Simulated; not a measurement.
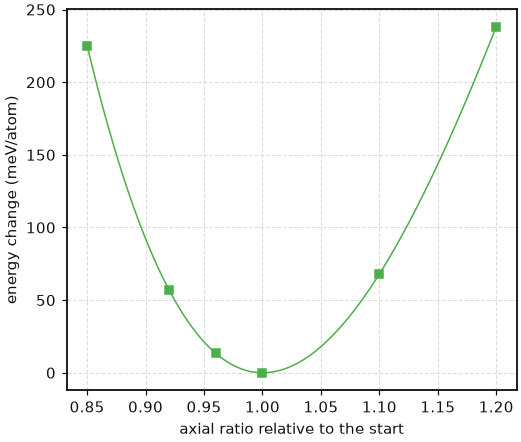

The picture above shows the energy change against relative axial ratio for HfO₂, space group P4_2/mnm (No. 136).

Starting cell:
```yaml
crystal:
  lattice:
    - [4.83820, 0.00000, 0.00000]
    - [0.00000, 4.83820, 0.00000]
    - [0.00000, 0.00000, 3.22035]
  atoms:
    - { symbol: Hf, position: [0.00000, 0.00000, 0.00000] }
    - { symbol: Hf, position: [0.50000, 0.50000, 0.50000] }
    - { symbol: O, position: [0.19492, 0.80508, 0.50000] }
    - { symbol: O, position: [0.30508, 0.30508, 0.00000] }
    - { symbol: O, position: [0.69492, 0.69492, 0.00000] }
    - { symbol: O, position: [0.80508, 0.19492, 0.50000] }
```

Method: deformation of a crystal at fixed volume, lengths along the axis scaled against those across it, fractional coordinates fixed, by plane-wave density functional theory with PAW datasets, free energies less that of the undisturbed cell, pressure positive in compression; scalar-relativistic. Level: r2SCAN, no spin polarisation.

wave cutoff 500 eV; k mesh 6×6×8; occupations Gaussian; smearing width 0.05 eV; k shift (0, 0, 0) (mesh steps); start relaxed; path tetragonal; axis direction (0, 0, 1) (Cartesian unit vector).

From this curve and the settings, what does the calculation give for the pressure and gap on the k mesh at the same points?

The pressure goes from 10.6 GPa at relative axial ratio 0.85 to −1.8 GPa at 1.20, not monotonically, with a low of −2.5 GPa at 1.10, and changes sign near 1.00. The gap on the k mesh stays open and runs from 4.205 eV at relative axial ratio 0.85 to 3.667 eV at 1.20, with its largest value, 4.531 eV, at 1.00.

```csv
axial ratio relative to the start,pressure (GPa),gap on the k mesh (eV)
0.85,10.6,4.205
0.92,4.5,4.482
0.96,2.0,4.518
1.00,0.0,4.531
1.10,-2.5,4.292
1.20,-1.8,3.667
```

Note: the atomic fractions, and in a volume scan the shape, are frozen while scaling, which makes layered, chain and framework solids too stiff.

Cost: 6 of the runs behind this (r2SCAN single point; inputs of 6 atoms) took 27 to 38 s of wall time each (median 29 s), on one thread of Intel Xeon Platinum 8259CL (Skylake/Cascade Lake). Launch command: `dft run input.yaml --threads 1 --pin off --max-ram 2560MiB --backend cpu --events-out ev --progress --plain --runs-dir out`. The hosts were shared, so the times are rough. The program was a development build.
